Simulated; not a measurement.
LiGa$_{8}$S$_{8}$: geometry relaxation (part 1 of 2)

The run: geometry relaxation of LiGa$_{8}$S$_{8}$ (P2/m, 17 atoms in the cell). Method and program: DFT PBE+D3(BJ), scalar-relativistic, plane waves, PAW, no spin polarisation.

The structure derives from an entry of the Crystallography Open Database. It belongs to a series of runs on one base structure; here: 1 Li put on empty site 1 of 2 host cells, relaxed.

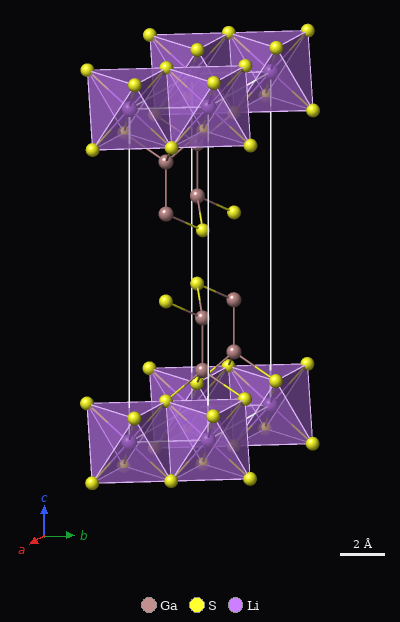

Fig. 1: The structure as given in the input (polyhedral view of the cell of the calculation, seen slightly off an axis; polyhedra are completed across the faces of the cell).

## The input
```yaml
crystal:
  lattice:
    - [7.1849524048, -0.0310963823, -0.0118223163]
    - [-1.8097032297, 3.1344979405, 0.0]
    - [-0.0253820971, -0.0146543606, 15.6264467084]
  atoms:
    - { symbol: Ga, position: [0.1730748264, 0.6730748264, 0.1792930714] }
    - { symbol: Ga, position: [0.6633857124, 0.6633857124, 0.1758456895] }
    - { symbol: Ga, position: [0.3371147237, 0.3371147237, 0.6668436489] }
    - { symbol: Ga, position: [0.8354689244, 0.3354689244, 0.6651114952] }
    - { symbol: Ga, position: [0.1645310756, 0.6645310756, 0.3348885048] }
    - { symbol: Ga, position: [0.6628852763, 0.6628852763, 0.3331563511] }
    - { symbol: Ga, position: [0.3366142876, 0.3366142876, 0.8241543105] }
    - { symbol: Ga, position: [0.8269251736, 0.3269251736, 0.8207069286] }
    - { symbol: S, position: [0.1705946005, 0.6705946005, 0.5975883785] }
    - { symbol: S, position: [0.6699506404, 0.6699506404, 0.5967633326] }
    - { symbol: S, position: [0.3254116144, 0.3254116144, 0.1038455078] }
    - { symbol: S, position: [0.8387674065, 0.3387674065, 0.1036606217] }
    - { symbol: S, position: [0.1612325935, 0.6612325935, 0.8963393783] }
    - { symbol: S, position: [0.6745883856, 0.6745883856, 0.8961544922] }
    - { symbol: S, position: [0.3300493596, 0.3300493596, 0.4032366674] }
    - { symbol: S, position: [0.8294053995, 0.3294053995, 0.4024116215] }
    - { symbol: Li, position: [0.0, 0.0, 0.0] }
basis:
  ecutwfc: 420
kpoints:
  mp_grid: { grid: [10, 10, 2] }
hamiltonian:
  xc: pbe
  dispersion: d3bj
scf:
  occupations: { method: gaussian, width: 0.1 }
output:
  forces: true
  stress: true
  eigenvalues: true
  write_density: true
  write_potential: true
  elf: true
  volumetric_format: npy
relax:
  adjacent_minimum: "off"
  f_tol: 0.025
  max_steps: 70
  cell: { stress_tol: 0.12 }
```

Launch command:
```bash
dft run input.yaml --threads 2 --pin off --max-ram 5120MiB --backend cpu --events-out ev --progress --plain --runs-dir out
```

## Output
```
Engine: dft, aarch64-unknown-linux-gnu
Pseudopotentials: kind: paw
Pseudopotential: Ga, paw, valence charge 13, recommended cutoff 420 eV (normal), Ga.paw
Pseudopotential: S, paw, valence charge 6, recommended cutoff 420 eV (normal), S.paw
Pseudopotential: Li, paw, valence charge 3, recommended cutoff 420 eV (normal), Li.paw
Functional definition: PBE
  parameter kappa = 0.804
  parameter beta = 0.06672455060314922
  exchange = pbe_x(kappa = kappa, mu = beta*pi^2/3)
  correlation = pbe_c(beta = beta)
Crystal: 17 atoms, lattice volume = 351.046 Å³
Basis set: ecut = 420 eV, 6811 PW (Γ), exchange–correlation on 100×50×216 points (8 copies of the dense FFT grid, shifted against one another)
Bands: 95, of which v1, the nominal top of the filled ones, is band 78 counted from 1 (77 counted from 0)
Symmetry: 4 space group operations
Space group: P2/m (ITA 10), of the structure as read, at distance tolerance 7.1e-5 Å
k-points: 72 of 200
Non-local potential: Ga, projectors of the file, l = 0: 2, l = 1: 2, l = 2: 3, l = 3: 1
Non-local potential: S, projectors of the file, l = 0: 2, l = 1: 2, l = 2: 2
Non-local potential: Li, projectors of the file, l = 0: 3, l = 1: 2, l = 2: 1
PAW form: soft (Blöchl's): semilocal exchange-correlation on the pseudo side does not see the compensation charge
PAW one-centre angular grid: Ga, 590 points (default); XC on 64 Gauss nodes
PAW one-centre angular grid: S, 110 points (default); XC on 64 Gauss nodes
PAW one-centre angular grid: Li, 110 points (default); XC on 64 Gauss nodes
Initial density: superposition of atomic densities (neutral atoms: chi_scale 0, normalization atom), corrected by the library's trained network
Initial wavefunctions: pseudopotential atomic-orbital guess
Functional: x = pbe(κ = 0.804, μ = 0.2195149727645171), c = pbe(β = 0.06672455060314922)
SCF iter   1: F=—  HF=-37700.550814 eV  |F-HF|=—  |Δ(HF+E_count)|=         —  Δρ=3.15e-3  dr2=2.11e-1  ethr=1.77e-3  ⟨swp⟩=6.6  Hψ=30190  notcnv=0
preconditioner: auto → LDOS  [metal: Δε(μ)=0.018 eV  Ē_g=14.125 eV  σ=0.100 eV  W_gap=0.10  n_scr=92 (ndim 8)  ℏωp=24.5 eV  f_vac=0.027  D(μ)=4.86/eV (n_scr^D=20)  β→1.0]
SCF iter   2: F=—  HF=-37700.528740 eV  |F-HF|=—  |Δ(HF+E_count)|=   2.21e-2  Δρ=2.02e-3  dr2=2.74e-2  ethr=1.36e-4  ⟨swp⟩=2.0  Hψ=9501  notcnv=0  defer=112
SCF iter   3: F=—  HF=-37700.523868 eV  |F-HF|=—  |Δ(HF+E_count)|=   4.87e-3  Δρ=8.12e-4  dr2=8.79e-3  ethr=1.77e-5  ⟨swp⟩=2.0  Hψ=8877  notcnv=0  defer=112
SCF iter   4: F=—  HF=-37700.522434 eV  |F-HF|=—  |Δ(HF+E_count)|=   1.43e-3  Δρ=2.78e-4  dr2=1.11e-3  ethr=5.67e-6  ⟨swp⟩=2.0  Hψ=8054  notcnv=0  defer=112
SCF iter   5: F=—  HF=-37700.522342 eV  |F-HF|=—  |Δ(HF+E_count)|=   9.18e-5  Δρ=1.37e-4  dr2=9.04e-5  ethr=7.16e-7  ⟨swp⟩=2.0  Hψ=11685  notcnv=0  defer=112
SCF iter   6: F=—  HF=-37700.522180 eV  |F-HF|=—  |Δ(HF+E_count)|=   1.62e-4  Δρ=3.39e-5  dr2=7.00e-6  ethr=5.83e-8  ⟨swp⟩=2.0  Hψ=11975  notcnv=0  defer=76
SCF iter   7: F=—  HF=-37700.522185 eV  |F-HF|=—  |Δ(HF+E_count)|=   4.69e-6  Δρ=1.22e-5  dr2=8.71e-7  ethr=4.52e-9  ⟨swp⟩=2.0  Hψ=8403  notcnv=0  defer=70
SCF iter   8: F=-37700.522185 eV  HF=-37700.522185 eV  |F-HF|=1.21e-8  |Δ(HF+E_count)|=   4.34e-7  Δρ=3.84e-6  dr2=6.07e-8  ethr=6.45e-11  ⟨swp⟩=12.1  Hψ=51907  notcnv=0
SCF 1 converged in 8 iterations: F = -37700.522185 eV  dr2 = 6.07e-8
  greatest PAW one-centre occupation: 1.000 electrons in one spin orbital (limit 2), on the Li atom at site 16 (counted from 0), in its partial waves of l = 0
relax step   1: F+E_penalty+E_count = -37700.52218530 eV  Δ(F+E_penalty+E_count) = +0.000e0 eV  max|allowed force component| = 4.507e-2 eV/Å  Δτ_max = 0.0000 Å  P = -0.023 GPa  Ω = 351.046 Å³  (8 SCF iters, dr2 threshold 1.00e-7 eV, accepted)
Crystal: 17 atoms, lattice volume = 348.865 Å³
Basis set: ecut = 420 eV, 6767 PW (Γ), exchange–correlation on 100×50×216 points (8 copies of the dense FFT grid, shifted against one another)
Initial density: handed on by an earlier stage of this run
Initial wavefunctions: those handed on with the density
iter 1 solved again at ethr=5.31e-6 eV; its pass at ethr=3.10e-3 eV (dr2=8.23e-3 eV) is discarded
SCF iter   1: F=—  HF=-37700.529466 eV  |F-HF|=—  |Δ(HF+E_count)|=         —  Δρ=2.32e-3  dr2=8.54e-3  ethr=5.31e-6  ⟨swp⟩=2.0  Hψ=31562  notcnv=0
preconditioner: auto → LDOS  [metal: Δε(μ)=0.005 eV  Ē_g=14.114 eV  σ=0.100 eV  W_gap=0.03  n_scr=92 (ndim 8)  ℏωp=24.6 eV  f_vac=0.024  D(μ)=4.77/eV (n_scr^D=16)  β→1.0]
SCF iter   2: F=—  HF=-37700.528745 eV  |F-HF|=—  |Δ(HF+E_count)|=   7.21e-4  Δρ=6.41e-4  dr2=1.77e-3  ethr=5.31e-6  ⟨swp⟩=2.0  Hψ=12372  notcnv=0
SCF iter   3: F=—  HF=-37700.528323 eV  |F-HF|=—  |Δ(HF+E_count)|=   4.22e-4  Δρ=2.17e-4  dr2=3.57e-4  ethr=1.14e-6  ⟨swp⟩=2.0  Hψ=12345  notcnv=0
SCF iter   4: F=—  HF=-37700.528213 eV  |F-HF|=—  |Δ(HF+E_count)|=   1.09e-4  Δρ=5.99e-5  dr2=1.87e-5  ethr=2.30e-7  ⟨swp⟩=2.0  Hψ=12132  notcnv=0
SCF iter   5: F=—  HF=-37700.528238 eV  |F-HF|=—  |Δ(HF+E_count)|=   2.51e-5  Δρ=2.35e-5  dr2=4.42e-6  ethr=1.21e-8  ⟨swp⟩=2.0  Hψ=12375  notcnv=0
SCF iter   6: F=—  HF=-37700.528238 eV  |F-HF|=—  |Δ(HF+E_count)|=   2.51e-7  Δρ=9.40e-6  dr2=1.01e-6  ethr=2.85e-9  ⟨swp⟩=2.0  Hψ=12128  notcnv=0
SCF iter   7: F=-37700.528239 eV  HF=-37700.528239 eV  |F-HF|=1.11e-8  |Δ(HF+E_count)|=   1.27e-7  Δρ=3.12e-6  dr2=8.43e-8  ethr=1.37e-10  ⟨swp⟩=7.2  Hψ=45593  notcnv=0
SCF 2 converged in 7 iterations: F = -37700.528239 eV  dr2 = 8.43e-8
relax step   2: F+E_penalty+E_count = -37700.52823859 eV  Δ(F+E_penalty+E_count) = -6.053e-3 eV  max|allowed force component| = 4.270e-2 eV/Å  Δτ_max = 0.0326 Å  P = +0.025 GPa  Ω = 348.865 Å³  energy of the carried Pulay correction = +4.223e-4 eV  (7 SCF iters, dr2 threshold 2.13e-7 eV, accepted)
Crystal: 17 atoms, lattice volume = 349.538 Å³
Basis set: ecut = 420 eV, 6791 PW (Γ), exchange–correlation on 100×50×216 points (8 copies of the dense FFT grid, shifted against one another)
iter 1 solved again at ethr=7.97e-6 eV; its pass at ethr=3.10e-3 eV (dr2=1.24e-2 eV) is discarded
SCF iter   1: F=—  HF=-37700.532210 eV  |F-HF|=—  |Δ(HF+E_count)|=         —  Δρ=2.36e-3  dr2=1.28e-2  ethr=7.97e-6  ⟨swp⟩=2.9  Hψ=30703  notcnv=0
preconditioner: auto → LDOS  [metal: Δε(μ)=0.000 eV  Ē_g=14.105 eV  σ=0.100 eV  W_gap=0.00  n_scr=92 (ndim 8)  ℏωp=24.6 eV  f_vac=0.026  D(μ)=4.75/eV (n_scr^D=16)  β→1.0]
SCF iter   2: F=—  HF=-37700.531203 eV  |F-HF|=—  |Δ(HF+E_count)|=   1.01e-3  Δρ=4.99e-4  dr2=9.80e-4  ethr=7.97e-6  ⟨swp⟩=2.0  Hψ=12094  notcnv=0
SCF iter   3: F=—  HF=-37700.531037 eV  |F-HF|=—  |Δ(HF+E_count)|=   1.65e-4  Δρ=2.24e-4  dr2=3.17e-4  ethr=6.32e-7  ⟨swp⟩=2.0  Hψ=12377  notcnv=0
SCF iter   4: F=—  HF=-37700.530926 eV  |F-HF|=—  |Δ(HF+E_count)|=   1.12e-4  Δρ=8.42e-5  dr2=4.50e-5  ethr=2.05e-7  ⟨swp⟩=2.0  Hψ=12367  notcnv=0
SCF iter   5: F=—  HF=-37700.530892 eV  |F-HF|=—  |Δ(HF+E_count)|=   3.33e-5  Δρ=3.11e-5  dr2=1.05e-5  ethr=2.90e-8  ⟨swp⟩=2.0  Hψ=11270  notcnv=0
SCF iter   6: F=—  HF=-37700.530892 eV  |F-HF|=—  |Δ(HF+E_count)|=   8.37e-7  Δρ=9.94e-6  dr2=1.02e-6  ethr=6.75e-9  ⟨swp⟩=2.3  Hψ=11518  notcnv=0
SCF iter   7: F=-37700.530892 eV  HF=-37700.530892 eV  |F-HF|=6.58e-9  |Δ(HF+E_count)|=   2.54e-8  Δρ=3.34e-6  dr2=6.88e-8  ethr=7.35e-11  ⟨swp⟩=8.3  Hψ=47196  notcnv=0
SCF 3 converged in 7 iterations: F = -37700.530892 eV  dr2 = 6.88e-8
relax step   3: F+E_penalty+E_count = -37700.53089164 eV  Δ(F+E_penalty+E_count) = -2.653e-3 eV  max|allowed force component| = 3.794e-2 eV/Å  Δτ_max = 0.0272 Å  P = +0.016 GPa  Ω = 349.538 Å³  energy of the carried Pulay correction = +2.917e-4 eV  (7 SCF iters, dr2 threshold 1.14e-7 eV, accepted)
Crystal: 17 atoms, lattice volume = 349.812 Å³
iter 1 solved again at ethr=6.10e-7 eV; its pass at ethr=3.10e-3 eV (dr2=9.45e-4 eV) is discarded
SCF iter   1: F=—  HF=-37700.531764 eV  |F-HF|=—  |Δ(HF+E_count)|=         —  Δρ=8.66e-4  dr2=9.82e-4  ethr=6.10e-7  ⟨swp⟩=2.0  Hψ=27439  notcnv=0
preconditioner: auto → LDOS  [metal: Δε(μ)=0.006 eV  Ē_g=14.106 eV  σ=0.100 eV  W_gap=0.03  n_scr=92 (ndim 8)  ℏωp=24.6 eV  f_vac=0.026  D(μ)=4.83/eV (n_scr^D=20)  β→1.0]
SCF iter   2: F=—  HF=-37700.531691 eV  |F-HF|=—  |Δ(HF+E_count)|=   7.22e-5  Δρ=1.95e-4  dr2=1.23e-4  ethr=6.10e-7  ⟨swp⟩=2.1  Hψ=12334  notcnv=0
SCF iter   3: F=—  HF=-37700.531648 eV  |F-HF|=—  |Δ(HF+E_count)|=   4.35e-5  Δρ=4.63e-5  dr2=1.39e-5  ethr=7.91e-8  ⟨swp⟩=2.0  Hψ=12375  notcnv=0
SCF iter   4: F=—  HF=-37700.531596 eV  |F-HF|=—  |Δ(HF+E_count)|=   5.21e-5  Δρ=1.93e-5  dr2=1.60e-6  ethr=8.98e-9  ⟨swp⟩=2.0  Hψ=12373  notcnv=0
SCF iter   5: F=—  HF=-37700.531595 eV  |F-HF|=—  |Δ(HF+E_count)|=   7.76e-7  Δρ=4.30e-6  dr2=2.21e-7  ethr=1.03e-9  ⟨swp⟩=2.0  Hψ=12370  notcnv=0
SCF iter   6: F=-37700.531595 eV  HF=-37700.531595 eV  |F-HF|=4.33e-8  |Δ(HF+E_count)|=   1.45e-8  Δρ=2.11e-6  dr2=6.01e-8  ethr=5.80e-11  ⟨swp⟩=8.8  Hψ=43184  notcnv=0
SCF 4 converged in 6 iterations: F = -37700.531595 eV  dr2 = 6.01e-8
relax step   4: F+E_penalty+E_count = -37700.53159512 eV  Δ(F+E_penalty+E_count) = -7.035e-4 eV  max|allowed force component| = 2.279e-2 eV/Å  Δτ_max = 0.0091 Å  P = +0.011 GPa  Ω = 349.812 Å³  energy of the carried Pulay correction = +2.386e-4 eV  (6 SCF iters, dr2 threshold 8.99e-8 eV, accepted)
Basis set: ecut = 420 eV, 6791 PW (Γ), exchange–correlation on 100×48×216 points (8 copies of the dense FFT grid, shifted against one another)
Initial wavefunctions: pseudopotential atomic-orbital guess (no wavefunctions were taken with the density)
iter 1 solved again at ethr=1.46e-7 eV; its pass at ethr=3.10e-3 eV (dr2=2.26e-4 eV) is discarded
SCF iter   1: F=—  HF=-37700.529627 eV  |F-HF|=—  |Δ(HF+E_count)|=         —  Δρ=1.43e-4  dr2=1.58e-6  ethr=1.46e-7  ⟨swp⟩=2.9  Hψ=44618  notcnv=0
preconditioner: auto → LDOS  [metal: Δε(μ)=0.006 eV  Ē_g=14.107 eV  σ=0.100 eV  W_gap=0.03  n_scr=92 (ndim 8)  ℏωp=24.6 eV  f_vac=0.026  D(μ)=4.82/eV (n_scr^D=20)  β→1.0]
SCF iter   2: F=—  HF=-37700.531371 eV  |F-HF|=—  |Δ(HF+E_count)|=   1.74e-3  Δρ=5.64e-6  dr2=1.14e-7  ethr=1.02e-9  ⟨swp⟩=2.5  Hψ=12604  notcnv=0
SCF iter   3: F=—  HF=-37700.531371 eV  |F-HF|=—  |Δ(HF+E_count)|=   1.78e-8  Δρ=5.95e-6  dr2=8.17e-8  ethr=7.33e-11  ⟨swp⟩=2.0  Hψ=12406  notcnv=0
SCF iter   4: F=—  HF=-37700.531371 eV  |F-HF|=—  |Δ(HF+E_count)|=   3.66e-8  Δρ=9.08e-7  dr2=5.22e-9  ethr=5.27e-11  ⟨swp⟩=2.0  Hψ=12374  notcnv=0
SCF iter   5: F=-37700.531371 eV  HF=-37700.531371 eV  |F-HF|=2.69e-10  |Δ(HF+E_count)|=  2.40e-10  Δρ=2.80e-7  dr2=6.54e-10  ethr=1.00e-12  ⟨swp⟩=8.7  Hψ=40108  notcnv=0
SCF 5 converged in 5 iterations: F = -37700.531371 eV  dr2 = 6.54e-10
relax step   5: F+E_penalty+E_count = -37700.53137085 eV  Δ(F+E_penalty+E_count) = +2.243e-4 eV  max|allowed force component| = 2.279e-2 eV/Å  Δτ_max = 0.0000 Å  P = +0.011 GPa  Ω = 349.812 Å³  stress off target by 3.56e-2 GPa  SCF on the basis re-selected at this cell (its energy is not comparable with the rows above)  (5 SCF iters)
```

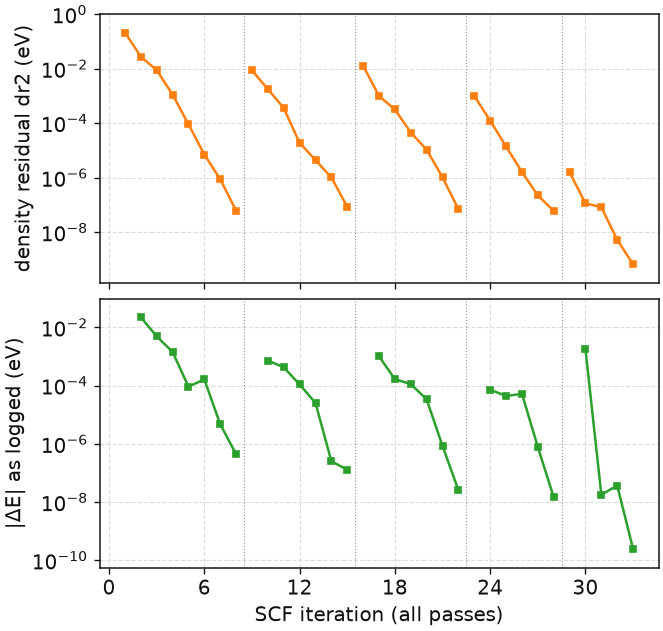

Fig. 2: Convergence of the self-consistent field: density residual dr2 and size of the energy change against the SCF iteration. The dotted lines part the SCF passes of the relaxation: geometry steps, rejected trials and re-solves on a re-selected basis. The 5 passes take 5 to 8 iterations each, 33 in all.

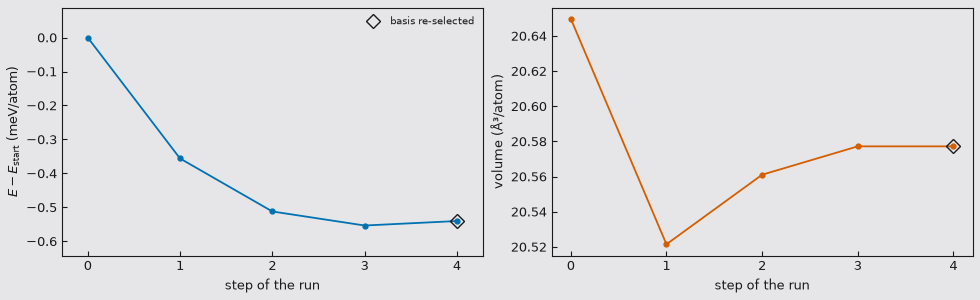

Fig. 3: Progress of the relaxation, step by step (the first geometry is step 0 here and step 1 in the log).

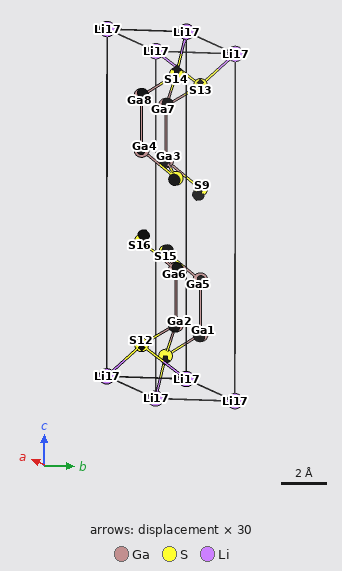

Fig. 4: The starting structure with the displacements (without the part carried along by the change of the cell) as black arrows, magnified 30 times (ball-and-stick view of the cell of the calculation, seen at an oblique angle). The largest moves relative to the cell, 0.034 Å, are those of S9 and S16. Largest moves by element: S 0.034 Å, Ga 0.027 Å. Li stays in place. The drawn cell changes as follows: a 7.185 → 7.213 Å (+0.4 %), b 3.619 → 3.587 Å (−0.9 %), c 15.626 → 15.584 Å (−0.3 %), γ 120.2° → 119.8°; the volume changes by −0.4 %. Among the contacts that change: S12–Li17 2.629 → 2.610 Å, Ga2–S12 2.396 → 2.403 Å, Ga1–S12 2.384 → 2.379 Å. The space group stays P2/m (No. 10). The energy falls by 0.6 meV per atom in 3 geometry steps. Largest force component: 0.045 eV/Å at the start, 0.023 eV/Å at the end. Pressure: −0.02 GPa at the start and 0.01 GPa at the end. A last SCF at the same geometry on a re-selected plane-wave basis shifts the energy by +0.0 meV per atom. (Atoms are counted from 1 in the order of the input.)

```
basis re-selected at this cell: Δ(F+E_penalty+E_count) = +2.243e-4 eV, ΔP = -0.000 GPa vs the last step (what re-selecting the basis moved, of the pressure what is left beyond the Pulay correction that the steps carried, after the strain that the cell walked since its last selection, with what the two solves' SCF thresholds leave and, on support functions, any second-order correction that the steps lacked; it is no measure of the basis error at this ecutwfc). The dense FFT grid was sized anew with the basis: this SCF ran on 50×24×108 points, the steps before it on 50×25×108, so part of this shift can come from that change (see relax.cell in the input reference). This SCF's stress stands 3.56e-2 GPa from its target on what of the cell is left free (relax.cell.stress_tol is 1.20e-1 GPa) and its largest allowed force component is 2.28e-2 eV/Å (relax.f_tol is 2.50e-2 eV/Å): within both
SCF converged after 5 iterations
Free energy (F): -37700.531371 eV
Harris-Foulkes:  -37700.531371 eV  (|F-HF|=2.69e-10)
Internal energy: -37700.507286 eV  (E = F + TS)
E sigma→0 (E₀):  -37700.519328 eV
Entropy (-TS):   -0.024085 eV (-1.417 meV/atom)
Fermi energy:    8.205680 eV
--- Per-component energies (eV) ---
  E_band       = -682.693638
  E_kinetic    = 1800.369982
  E_local      = -19837.870798  (includes V_loc(G=0)·N_el)
  E_nonlocal   = 3596.183698
  E_hartree    = 9140.107356
  E_xc         = -1339.202183
  E_vxc        = -1175.624929  (∫ρ·V_xc dr)
  E_paw        = -20736.479679  (= ΣΔE_a)
  E_vpaw       = -3345.966036  (= ΣTr[D̂ρ^β])
  E_aug_tail   = -0.000817  (compensation charges beyond the density's cutoff)
  E_ewald      = -10318.902557
  E_disp       = -4.712286  (pairwise vdW)
  E_smearing   = -0.024085  (= −TS)
  E_closure    = 0.000000  (closes the sum)
  Σ components = -37700.531371   (vs F -37700.531371, Δ=0.00e0)
--- Forces (eV/Å), atoms counted from 1 ---
  atom   1  Ga    -0.01553050    -0.00896654    -0.00537892
  atom   2  Ga    -0.01699506    -0.00981210     0.00578769
  atom   3  Ga    -0.00944665    -0.00545403     0.00654724
  atom   4  Ga    -0.01206294    -0.00696454     0.00347473
  atom   5  Ga     0.01206294     0.00696454    -0.00347473
  atom   6  Ga     0.00944665     0.00545403    -0.00654724
  atom   7  Ga     0.01699506     0.00981210    -0.00578769
  atom   8  Ga     0.01553050     0.00896654     0.00537892
  atom   9  S      0.00851069     0.00491365    -0.00635422
  atom  10  S      0.00880611     0.00508421     0.00026929
  atom  11  S      0.01335564     0.00771088     0.01103887
  atom  12  S      0.02278843     0.01315691     0.00652136
  atom  13  S     -0.02278843    -0.01315691    -0.00652136
  atom  14  S     -0.01335564    -0.00771088    -0.01103887
  atom  15  S     -0.00880611    -0.00508421    -0.00026929
  atom  16  S     -0.00851069    -0.00491365     0.00635422
  atom  17  Li    -0.00000000    -0.00000000     0.00000000
  max |Σ_I F_I| component: 1.04e-17 eV/Å
--- Stress (GPa, compression-positive) ---
        0.006269      -0.011597      -0.028435
       -0.011597       0.019660      -0.016417
       -0.028435      -0.016417       0.005624
  P = ⅓ Tr σ = 0.0105 GPa (0.105 kbar)
--- Band table (eV; the first three rows and the last of 72) ---
```

The PBE+D3(BJ) cell relaxation behind this (17 atoms in its input) took 8.4 min of wall time on 2 threads of Arm Neoverse V1, with a peak memory of 1.8 GiB. The machine was shared with other jobs. The program was a development build.
